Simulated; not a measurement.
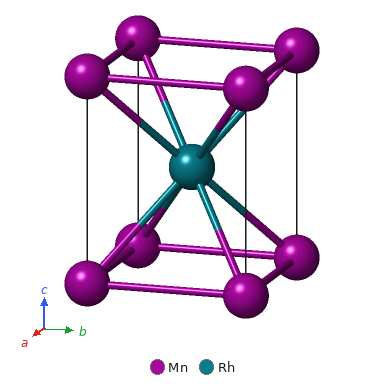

System: MnRh, space group P4/mmm (No. 123). The picture shows the cell.

Starting cell:
```yaml
crystal:
  lattice:
    - [2.77893, 0.00000, 0.00000]
    - [0.00000, 2.77893, 0.00000]
    - [0.00000, 0.00000, 3.56000]
  atoms:
    - { symbol: Mn, position: [0.00000, 0.00000, 0.00000] }
    - { symbol: Rh, position: [0.50000, 0.50000, 0.50000] }
```

Input of one of the runs behind the figure:
```
crystal:
  lattice:
    - [2.7789296501, 0.0, 0.0]
    - [0.0, 2.7789296501, 0.0]
    - [0.0, 0.0, 3.56]
  atoms:
    - { symbol: Mn, position: [0.0, 0.0, 0.0], spin: 4.0 }
    - { symbol: Rh, position: [0.5, 0.5, 0.5] }
basis:
  ecutwfc: 420
kpoints:
  mp_grid: { grid: [16, 16, 12] }
hamiltonian:
  xc: pbe
scf:
  occupations: { method: gaussian, width: 0.1 }
  lower_state_search: "off"
output:
  forces: true
  stress: true
  eigenvalues: true
  populations: true
magnetization:
  spin_polarized: true
relax:
  adjacent_minimum: "off"
  f_tol: 0.01
  max_steps: 60
  cell: { stress_tol: 0.05 }
```

Method: several magnetic starts of one crystal ranked with cell and atoms relaxed in each order, signs over the magnetic atoms (u up, d down); plane-wave DFT of a periodic cell. Level: PBE.

cell charge 0 e; exact exchange fraction 0; potentials PAW default; wave cutoff 420 eV; k mesh 16x16x12; k shift none; occupation rule Gaussian; occupation width 0.1 eV.

Predict the energy above the lowest of each magnetic start. The cases: non-magnetic; ferromagnetic.

Among these starts the lowest is ferromagnetic; non-magnetic is 195 meV/atom higher.

| magnetic start | energy above the lowest (meV/atom) | largest site moment (μB) | final order |
| --- | --- | --- | --- |
| non-magnetic | 195 | 0.000 | non-magnetic |
| ferromagnetic | 0 | 3.457 | ferromagnetic |

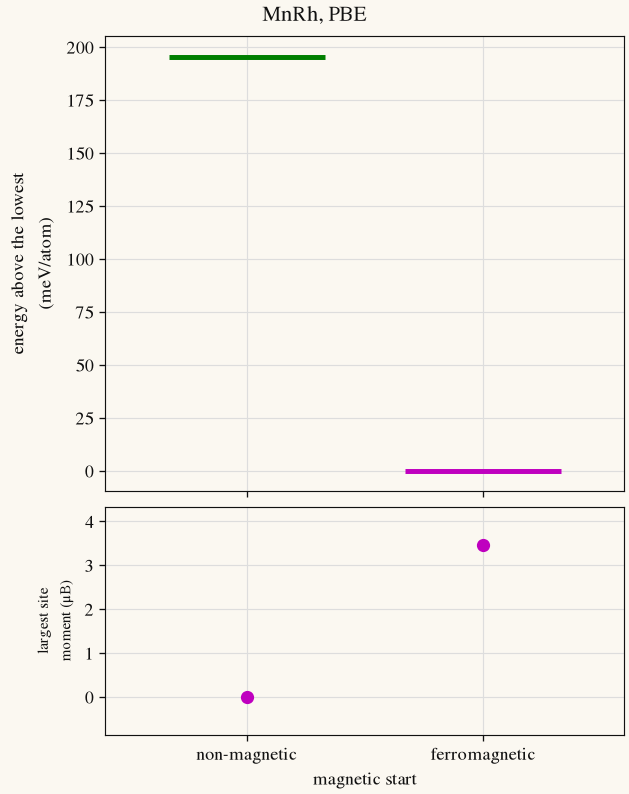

Cost: of two timed runs behind this (PBE cell relaxation; inputs of 2 atoms), the shorter needed 49 s of wall time and the longer 4.1 min, on 2 threads (processor not recorded). The program was a development build.
